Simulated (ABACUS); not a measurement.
Electronic-structure run, with input and output: Pd (part 3 of 3)

Continued. System: Pd (Fm-3m, 1 atom in the cell). Method: Kohn-Sham DFT of a periodic cell, r2SCAN, SG15 ONCV 1.2 PBE, no spin polarisation (ABACUS 3.10.1); cutoff 1360.57 eV, 9×9×9 k-mesh, fermi-dirac of 0.05 eV. The structure derives from an entry of the Crystallography Open Database.

Geometry of the input (Å; fractional positions):
```
0.0000  1.9465  1.9465
1.9465  0.0000  1.9465
1.9465  1.9465  0.0000
Pd 0.0000  0.0000  0.0000
```

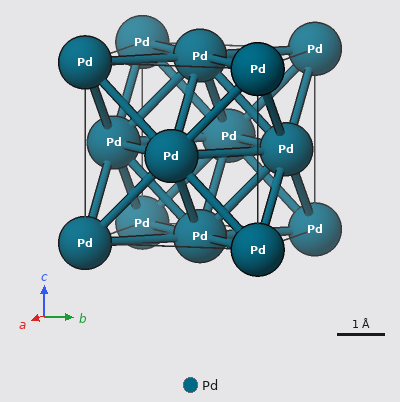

Figure 1. The structure (ball-and-stick view of the cell 4 times as large as that of the calculation, set on its symmetry axes, seen slightly off an axis).

## File Pd.cif
```
data_Pd
_cell_length_a 3.89300000
_cell_length_b 3.89300000
_cell_length_c 3.89300000
_cell_angle_alpha 90.00000000
_cell_angle_beta 90.00000000
_cell_angle_gamma 90.00000000
_space_group_name_H-M_alt 'Fm-3m'
_space_group_name_Hall '-F 4 2 3'
_space_group_IT_number 225
loop_
_space_group_symop_operation_xyz
'x,y,z'
'-x,-y,-z'
'-y,x,z'
'y,-x,-z'
'-x,-y,z'
'x,y,-z'
'y,-x,z'
'-y,x,-z'
'x,-y,-z'
'-x,y,z'
'-y,-x,-z'
'y,x,z'
'-x,y,-z'
'x,-y,z'
'y,x,-z'
'-y,-x,z'
'z,x,y'
'-z,-x,-y'
'z,-y,x'
'-z,y,-x'
'z,-x,-y'
'-z,x,y'
'z,y,-x'
'-z,-y,x'
'-z,x,-y'
'z,-x,y'
'-z,-y,-x'
'z,y,x'
'-z,-x,y'
'z,x,-y'
'-z,y,x'
'z,-y,-x'
'y,z,x'
'-y,-z,-x'
'x,z,-y'
'-x,-z,y'
'-y,z,-x'
'y,-z,x'
'-x,z,y'
'x,-z,-y'
'-y,-z,x'
'y,z,-x'
'-x,-z,-y'
'x,z,y'
'y,-z,-x'
'-y,z,x'
'x,-z,y'
'-x,z,-y'
'x,y+1/2,z+1/2'
'-x,-y+1/2,-z+1/2'
'-y,x+1/2,z+1/2'
'y,-x+1/2,-z+1/2'
'-x,-y+1/2,z+1/2'
'x,y+1/2,-z+1/2'
'y,-x+1/2,z+1/2'
'-y,x+1/2,-z+1/2'
'x,-y+1/2,-z+1/2'
'-x,y+1/2,z+1/2'
'-y,-x+1/2,-z+1/2'
'y,x+1/2,z+1/2'
'-x,y+1/2,-z+1/2'
'x,-y+1/2,z+1/2'
'y,x+1/2,-z+1/2'
'-y,-x+1/2,z+1/2'
'z,x+1/2,y+1/2'
'-z,-x+1/2,-y+1/2'
'z,-y+1/2,x+1/2'
'-z,y+1/2,-x+1/2'
'z,-x+1/2,-y+1/2'
'-z,x+1/2,y+1/2'
'z,y+1/2,-x+1/2'
'-z,-y+1/2,x+1/2'
'-z,x+1/2,-y+1/2'
'z,-x+1/2,y+1/2'
'-z,-y+1/2,-x+1/2'
'z,y+1/2,x+1/2'
'-z,-x+1/2,y+1/2'
'z,x+1/2,-y+1/2'
'-z,y+1/2,x+1/2'
'z,-y+1/2,-x+1/2'
'y,z+1/2,x+1/2'
'-y,-z+1/2,-x+1/2'
'x,z+1/2,-y+1/2'
'-x,-z+1/2,y+1/2'
'-y,z+1/2,-x+1/2'
'y,-z+1/2,x+1/2'
'-x,z+1/2,y+1/2'
'x,-z+1/2,-y+1/2'
'-y,-z+1/2,x+1/2'
'y,z+1/2,-x+1/2'
'-x,-z+1/2,-y+1/2'
'x,z+1/2,y+1/2'
'y,-z+1/2,-x+1/2'
'-y,z+1/2,x+1/2'
'x,-z+1/2,y+1/2'
'-x,z+1/2,-y+1/2'
'x+1/2,y,z+1/2'
'-x+1/2,-y,-z+1/2'
'-y+1/2,x,z+1/2'
'y+1/2,-x,-z+1/2'
'-x+1/2,-y,z+1/2'
'x+1/2,y,-z+1/2'
'y+1/2,-x,z+1/2'
'-y+1/2,x,-z+1/2'
'x+1/2,-y,-z+1/2'
'-x+1/2,y,z+1/2'
'-y+1/2,-x,-z+1/2'
'y+1/2,x,z+1/2'
'-x+1/2,y,-z+1/2'
'x+1/2,-y,z+1/2'
'y+1/2,x,-z+1/2'
'-y+1/2,-x,z+1/2'
'z+1/2,x,y+1/2'
'-z+1/2,-x,-y+1/2'
'z+1/2,-y,x+1/2'
'-z+1/2,y,-x+1/2'
'z+1/2,-x,-y+1/2'
'-z+1/2,x,y+1/2'
'z+1/2,y,-x+1/2'
'-z+1/2,-y,x+1/2'
'-z+1/2,x,-y+1/2'
'z+1/2,-x,y+1/2'
'-z+1/2,-y,-x+1/2'
'z+1/2,y,x+1/2'
'-z+1/2,-x,y+1/2'
'z+1/2,x,-y+1/2'
'-z+1/2,y,x+1/2'
'z+1/2,-y,-x+1/2'
'y+1/2,z,x+1/2'
'-y+1/2,-z,-x+1/2'
'x+1/2,z,-y+1/2'
'-x+1/2,-z,y+1/2'
'-y+1/2,z,-x+1/2'
'y+1/2,-z,x+1/2'
'-x+1/2,z,y+1/2'
'x+1/2,-z,-y+1/2'
'-y+1/2,-z,x+1/2'
'y+1/2,z,-x+1/2'
'-x+1/2,-z,-y+1/2'
'x+1/2,z,y+1/2'
'y+1/2,-z,-x+1/2'
'-y+1/2,z,x+1/2'
'x+1/2,-z,y+1/2'
'-x+1/2,z,-y+1/2'
'x+1/2,y+1/2,z'
'-x+1/2,-y+1/2,-z'
'-y+1/2,x+1/2,z'
'y+1/2,-x+1/2,-z'
'-x+1/2,-y+1/2,z'
'x+1/2,y+1/2,-z'
'y+1/2,-x+1/2,z'
'-y+1/2,x+1/2,-z'
'x+1/2,-y+1/2,-z'
'-x+1/2,y+1/2,z'
'-y+1/2,-x+1/2,-z'
'y+1/2,x+1/2,z'
'-x+1/2,y+1/2,-z'
'x+1/2,-y+1/2,z'
'y+1/2,x+1/2,-z'
'-y+1/2,-x+1/2,z'
'z+1/2,x+1/2,y'
'-z+1/2,-x+1/2,-y'
'z+1/2,-y+1/2,x'
'-z+1/2,y+1/2,-x'
'z+1/2,-x+1/2,-y'
'-z+1/2,x+1/2,y'
'z+1/2,y+1/2,-x'
'-z+1/2,-y+1/2,x'
'-z+1/2,x+1/2,-y'
'z+1/2,-x+1/2,y'
'-z+1/2,-y+1/2,-x'
'z+1/2,y+1/2,x'
'-z+1/2,-x+1/2,y'
'z+1/2,x+1/2,-y'
'-z+1/2,y+1/2,x'
'z+1/2,-y+1/2,-x'
'y+1/2,z+1/2,x'
'-y+1/2,-z+1/2,-x'
'x+1/2,z+1/2,-y'
'-x+1/2,-z+1/2,y'
'-y+1/2,z+1/2,-x'
'y+1/2,-z+1/2,x'
'-x+1/2,z+1/2,y'
'x+1/2,-z+1/2,-y'
'-y+1/2,-z+1/2,x'
'y+1/2,z+1/2,-x'
'-x+1/2,-z+1/2,-y'
'x+1/2,z+1/2,y'
'y+1/2,-z+1/2,-x'
'-y+1/2,z+1/2,x'
'x+1/2,-z+1/2,y'
'-x+1/2,z+1/2,-y'
loop_
_atom_site_label
_atom_site_type_symbol
_atom_site_symmetry_multiplicity
_atom_site_Wyckoff_symbol
_atom_site_fract_x
_atom_site_fract_y
_atom_site_fract_z
_atom_site_occupancy
Pd1 Pd 4 a 0.0000000000 0.0000000000 0.0000000000 1
```

## File INPUT
```
INPUT_PARAMETERS
suffix              Pd
calculation         scf
basis_type          lcao
pseudo_dir          ./
orbital_dir         ./
symmetry            1
dft_functional      MGGA_X_R2SCAN+MGGA_C_R2SCAN
ecutwfc             100
pseudo_rcut         10
nspin               1
nbands              19
ks_solver           genelpa
smearing_method     fd
smearing_sigma      0.00367493
scf_thr             1e-07
scf_nmax            100
mixing_type         broyden
mixing_beta         0.7
cal_force           1
cal_stress          1
mixing_tau          1
out_mul             1
out_chg             1
out_pot             2
out_elf             1
```

## File STRU
```
ATOMIC_SPECIES
Pd 106.4200 Pd_ONCV_PBE-1.2.upf

NUMERICAL_ORBITAL
Pd_confined-atom_7au_2s2p2d1f.orb

LATTICE_CONSTANT
1.8897261258

LATTICE_VECTORS
0.0000000000 1.9465000000 1.9465000000
1.9465000000 0.0000000000 1.9465000000
1.9465000000 1.9465000000 0.0000000000

ATOMIC_POSITIONS
Direct

Pd
0.0
1
0.0000000000 0.0000000000 -0.0000000000 1 1 1
```

## File KPT
```
K_POINTS
0
Gamma
9 9 9 0 0 0
```

Launched with:
```bash
OMP_NUM_THREADS=1 python run_abacus.py > log
```

## Key numbers

```json
{"quantity": "outcome", "value": "converged"}
{"quantity": "space group (tolerance 0.01 Å)", "value": "Fm-3m (225)"}
{"quantity": "electrons treated", "value": "18"}
{"quantity": "free energy", "value": "−3446.8969 eV"}
{"quantity": "Fermi energy of the self-consistent step", "value": "20.204 eV"}
{"quantity": "gap on the k-point mesh", "value": "none (metallic)"}
{"quantity": "pressure", "value": "−8.75 GPa"}
{"quantity": "largest force (length of the vector)", "value": "under 0.001 eV/Å"}
{"quantity": "hardware", "value": "4 threads of Intel Xeon (Sapphire Rapids), 16 GiB of memory available, shared host"}
```

Points of doubt noted for this run: home made orbitals. The cell is under a tension of 8.8 GPa at this level, so it is not at its volume of zero pressure.
